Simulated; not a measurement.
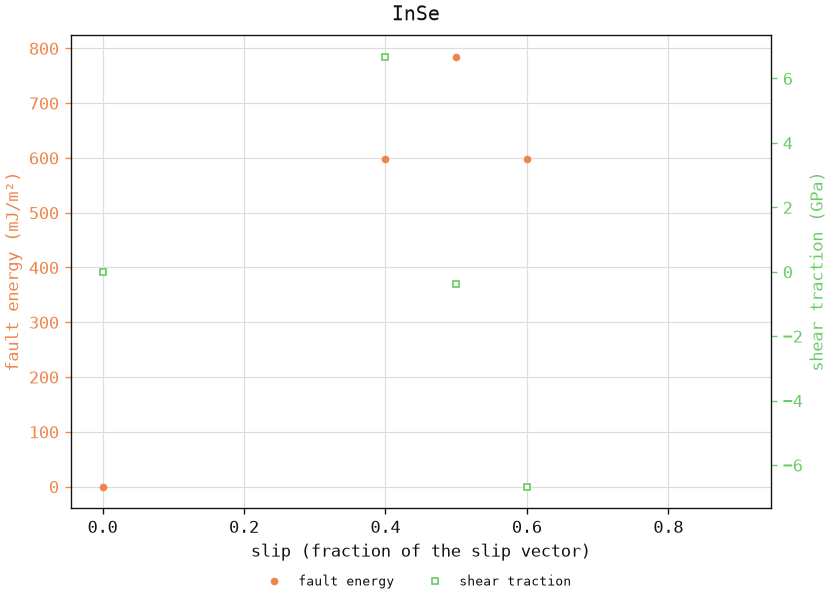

The plot gives the computed fault energy and shear traction against slip for InSe, space group C2/m (No. 12).

The given structure:
```xyz
8
Lattice="1.6424 0.0000 -4.8023 0.0000 4.1011 0.0000 9.9884 0.0000 4.6486" Properties=species:S:1:pos:R:3 pbc="T T T"
In    5.2573    0.0000   -2.2311
In    9.4303    2.0505    2.4943
In    6.3734    0.0000    2.0774
In    2.2004    2.0505   -2.6480
Se    3.2479    0.0000   -4.0177
Se    7.4209    2.0505    0.7077
Se    8.3828    0.0000    3.8640
Se    4.2098    2.0505   -0.8614
```

Computed with an electronic-structure code: rigid slide of a crystal across a plane by tilting cell vector c, one fault a cell, unrelaxed, by plane-wave density functional theory with PAW datasets, free energies less that of the undisturbed cell; scalar-relativistic. Level: r2SCAN, no spin polarisation.

- wave cutoff: 500 eV
- k mesh: 5×7×3
- occupations: Gaussian
- smearing width: 0.05 eV
- k shift: (0, 0, 0) (mesh steps)
- start: relaxed
- height of the cut: 0 (fraction of cell vector c)
- slip vector: (0, 1) (multiples of cell vectors a and b)

The points at slip 0.6, 0.7, 0.8 and 0.9 follow from computed ones by symmetry.

The points at slip 0.1, 0.2, 0.3, 0.7, 0.8 and 0.9 are left out of the plot. What values does the calculation give there?

```tsv
slip (fraction of the slip vector)	fault energy (mJ/m²)	shear traction (GPa)
0.1	30.1	1.53
0.2	133.8	3.62
0.3	330.1	5.88
0.7	330.1	-5.88
0.8	133.8	-3.62
0.9	30.1	-1.53
```

Caveats: odd k mesh can miss points on the zone edge.

Cost: 6 of the runs behind this (r2SCAN single point; inputs of 8 atoms) took 43 to 73 s of wall time each (median 63 s), on 2 threads of Intel Xeon Platinum 8259CL (Skylake/Cascade Lake). Launch command: `dft run input.yaml --threads 2 --pin off --max-ram 5120MiB --backend cpu --events-out ev --progress --plain --runs-dir out`. The hosts were shared, and the program was a development build.
